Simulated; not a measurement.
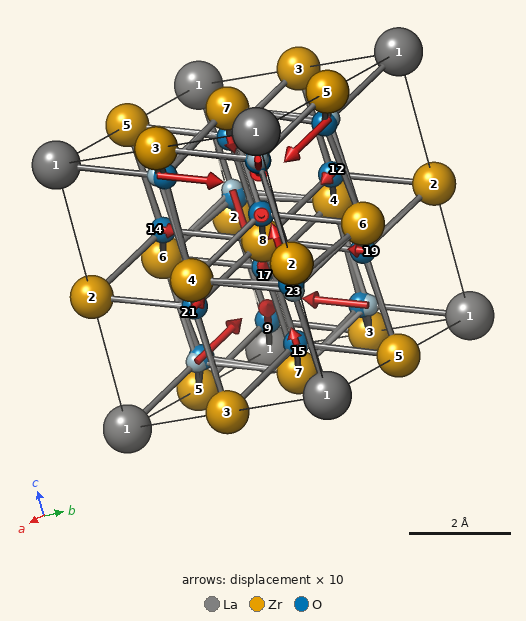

A relaxation of a defect cell of composition LaZr₇O₁₆ (cell charge −1). The starting structure is drawn faded, the final one solid; red arrows show the displacements, magnified 10 times.

A ball-and-stick model of the cell of the calculation, seen slightly off an axis.

All numbers below come from an electronic-structure code, DFT, PBE, plane-wave PAW, default files, scalar-relativistic. Set-up: plane-wave cutoff 420 eV; k-point mesh 3 × 3 × 3; occupations fermi dirac; smearing width 0.01 eV; no spin polarisation; atoms relaxed in a fixed cell; force threshold 0.03 eV/Å; at most 40 steps.

Question: Which element moves most?

Answer: Oxygen: up to 0.14 Å, against 0.00 Å for lanthanum.

Question: What happened in the run?

Answer: The energy falls by 2.028 eV per cell of the calculation in 3 geometry steps. Largest force component: 2.1 eV/Å at the start, 0.00039 eV/Å at the end. The largest moves, 0.14 Å, are those of O atoms. La and Zr stay in place. The lattice vectors keep their values. Near-neighbour distances that change, for instance: La–O 2.204 → 2.348 Å, O–Zr 2.204 → 2.160 Å, O–Zr 2.204 → 2.217 Å. Bond angles that change, for instance: La–O–Zr 109.5° → 105.9°, Zr–O–Zr 109.5° → 112.8°. The run took 53 s on 1 thread of Arm Neoverse V2 (shared host), peak memory 0.69 GiB.

Limits of the set-up: the periodic images lie only 7.2 Å apart, so the values are limited by the cell's size; the cell is charged, on a uniform background, and energies carry no finite-size correction.
